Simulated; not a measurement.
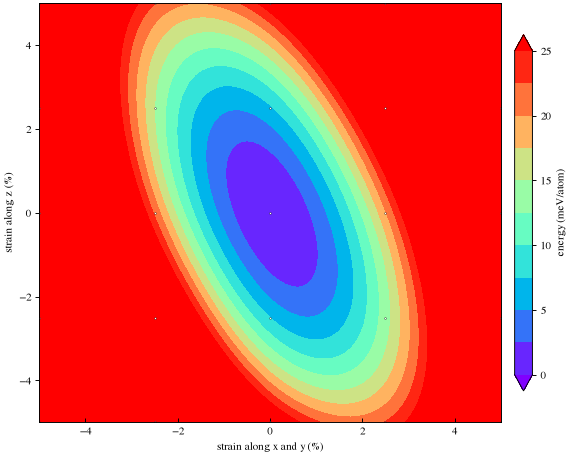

SiO2 (P3_221, No. 154; 9 atoms in the cell). The cell is strained homogeneously, by one strain along x and y and another along z, with fractional coordinates fixed (x along [1 0 0], z along [0 0 1] of the conventional cell). The first coordinate is: strain along x and y; the second: strain along z. The scan uses a 5 × 5 grid. Points are written as (first, second). Energies are in meV/atom, from the lowest grid point. Theory: DFT PBE+D3(BJ), scalar-relativistic, plane waves, PAW. Settings: cutoff 420 eV, k-mesh 6×6×4 in the order of the run's cell vectors, gaussian smearing 0.05 eV, no spin polarisation.

The picture shows filled contours, dots at the grid points, one colour for all values above the top of the scale. Between grid points the surface is interpolated.

Q: Estimate the clamped-ion elastic constants that this map fixes.

A: With the cell volume of 113.4 Å³, the curvatures of the interpolated surface at its minimum give C₁₁ + C₂₂ + 2C₁₂ ≈ 840 GPa, C₃₃ ≈ 300 GPa and C₁₃ + C₂₃ ≈ 280 GPa (clamped ions, Cartesian axes of the cell). A stretch of 1 % along z with free sides (kept equal in x and y) would change the in-plane lengths by about −0.33 %.
